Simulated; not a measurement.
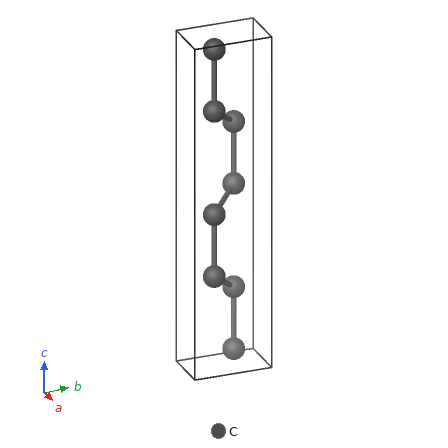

System: C, space group P6_3/mmc (No. 194). The picture shows the cell.

The given structure:
```
CELL_PARAMETERS angstrom
2.50319 0.00000 0.00000
-1.25160 2.16783 0.00000
0.00000 0.00000 8.33777
ATOMIC_POSITIONS crystal
C 0.33333 0.66667 0.03137
C 0.33333 0.66667 0.53137
C 0.66667 0.33333 0.28137
C 0.66667 0.33333 0.78137
C 0.33333 0.66667 0.21863
C 0.33333 0.66667 0.71863
C 0.66667 0.33333 0.46863
C 0.66667 0.33333 0.96863
```

Displacement pattern for amplitude 1 (x, y, z for each atom, in the order of the cell):
| atom | x | y | z |
| --- | --- | --- | --- |
| C1 | −1.00 | 0.00 | 0.00 |
| C2 | 1.00 | 0.00 | 0.00 |
| C3 | 0.00 | 0.00 | 0.00 |
| C4 | 0.00 | 0.00 | 0.00 |
| C5 | −0.21 | 0.00 | 0.00 |
| C6 | 0.21 | 0.00 | 0.00 |
| C7 | 0.98 | 0.00 | 0.00 |
| C8 | −0.98 | 0.00 | 0.00 |

Computed with an electronic-structure code: a normal mode of the cell frozen into a crystal at growing amplitude, by plane-wave density functional theory with PAW datasets, free energies less that of the undisturbed cell, pressure positive in compression; scalar-relativistic. Level: r2SCAN, no spin polarisation.

- wave cutoff: 500 eV
- k mesh: 12×12×4
- occupations: Gaussian
- smearing width: 0.05 eV
- k shift: (0, 0, 0) (mesh steps)
- start: relaxed

The points at mode amplitude −0.09, −0.03, 0.06 and 0.12 follow from computed ones by symmetry.

Predict the energy change, force along the mode, pressure and gap on the k mesh against mode amplitude. The mode amplitude takes the values −0.120, −0.090, −0.060, −0.030, 0.000, 0.015, 0.030, 0.045, 0.060, 0.075, 0.090, 0.105, 0.120 Å.

The energy rises on both sides of the starting structure, which is therefore the lowest of these points. The energy change is 204.9 meV/cell at mode amplitude −0.120 Å and 204.9 meV/cell at 0.120 Å; the lowest computed point is at mode amplitude 0.000 Å (0.0 meV/cell). The force along the mode falls from 3.41 eV/Å at mode amplitude −0.120 Å to −3.41 eV/Å at 0.120 Å, and changes sign near 0.000 Å. The pressure goes from 0.106 GPa at mode amplitude −0.120 Å to 0.106 GPa at 0.120 Å, not monotonically, with a low of 0.005 GPa at 0.000 Å.

| mode amplitude, largest move (Å) | energy change (meV/cell) | force along the mode (eV/Å) | pressure (GPa) | gap on the k mesh (eV) |
| --- | --- | --- | --- | --- |
| −0.120 | 204.9 | 3.41 | 0.106 | 3.552 |
| −0.090 | 115.2 | 2.56 | 0.060 | 3.572 |
| −0.060 | 51.2 | 1.71 | 0.028 | 3.585 |
| −0.030 | 12.8 | 0.85 | 0.010 | 3.593 |
| 0.000 | 0.0 | 0.00 | 0.005 | 3.596 |
| 0.015 | 3.2 | −0.43 | 0.006 | 3.595 |
| 0.030 | 12.8 | −0.85 | 0.010 | 3.593 |
| 0.045 | 28.8 | −1.28 | 0.018 | 3.590 |
| 0.060 | 51.2 | −1.71 | 0.028 | 3.585 |
| 0.075 | 80.0 | −2.13 | 0.043 | 3.579 |
| 0.090 | 115.2 | −2.56 | 0.060 | 3.572 |
| 0.105 | 156.9 | −2.99 | 0.081 | 3.563 |
| 0.120 | 204.9 | −3.41 | 0.106 | 3.552 |

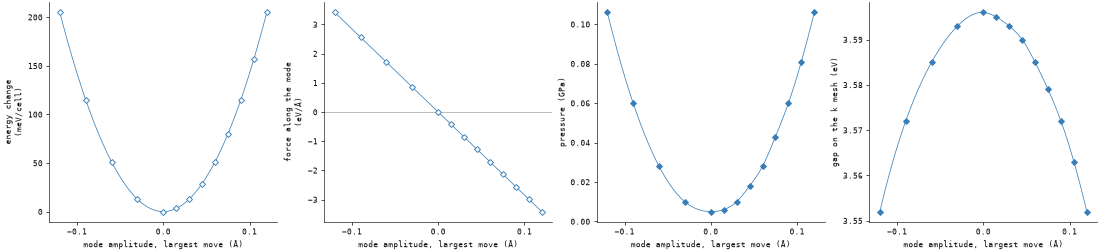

Run times: 9 of the runs behind this (r2SCAN single point; inputs of 8 atoms) took 5.2 to 20 s of wall time each (median 19 s), on 2 threads of Arm Neoverse V1. Launch command: `dft run input.yaml --threads 2 --pin off --max-ram 5120MiB --backend cpu --events-out ev --progress --plain --runs-dir out`. The hosts were shared, and the program was a development build.
